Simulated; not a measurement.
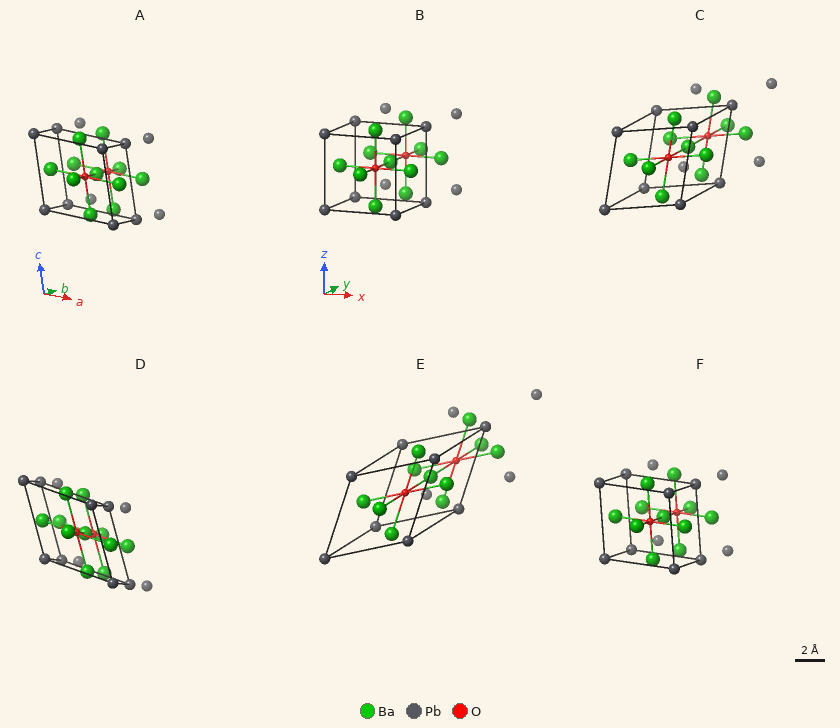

A scan of a crystal of Ba$_{3}$PbO (Pm-3m): the ratio of the cell's length along [111] to its lengths across, counted as 1 for the reference, is changed at fixed volume (a trigonal path), with the atoms kept at their fractional coordinates. x, y and z are the Cartesian axes of the input. Style: ball-and-stick. Shown: the cell of the calculation, repeated 1 × 2 × 1 with one cell outlined, slightly off an axis.

All numbers below come from an electronic-structure code, DFT r2SCAN, scalar-relativistic, plane waves, PAW. Settings: plane-wave cutoff 500 eV; k-point mesh 10 × 10 × 10; occupations gaussian; smearing width 0.15 eV; no spin polarisation. Energies (free energies at the smearing named) are counted from the cell as listed in its source, which wasn't relaxed.

### Order these geometries by energy, lowest first.

Lowest first: B (the relative ratio 1.00, 0 meV/atom), F (the relative ratio 0.85, 97 meV/atom), A (the relative ratio 0.71, 374 meV/atom), C (the relative ratio 1.41, 475 meV/atom), D (the relative ratio 0.50, 880 meV/atom), E (the relative ratio 2.00, 1920 meV/atom). Over the whole scan: of the computed points the lowest is at the relative ratio 1.00, 0 meV/atom. The end points stand at 880 meV/atom (0.50) and 1920 meV/atom (2.00). The unrelaxed reference is under a pressure of 0.7 GPa. The distortion takes the space group from Pm-3m to R-3m. At the relative ratio 2.00 the cell of the drawing goes a 5.459 → 6.128 Å, b 5.459 → 6.128 Å, c 5.459 → 6.128 Å, α 90.0° → 60.0°, β 90.0° → 60.0°, γ 90.0° → 60.0°.

Cost: 7 of the runs behind this (r2SCAN single point; inputs of 5 atoms) took 67 to 97 s of wall time each (median 93 s), on one thread of Arm Neoverse V1. Launch command: `dft run input.yaml --threads 1 --pin off --max-ram 2560MiB --backend cpu --events-out ev --progress --plain --runs-dir out`. The hosts were shared, so the times are rough. The program was a development build.
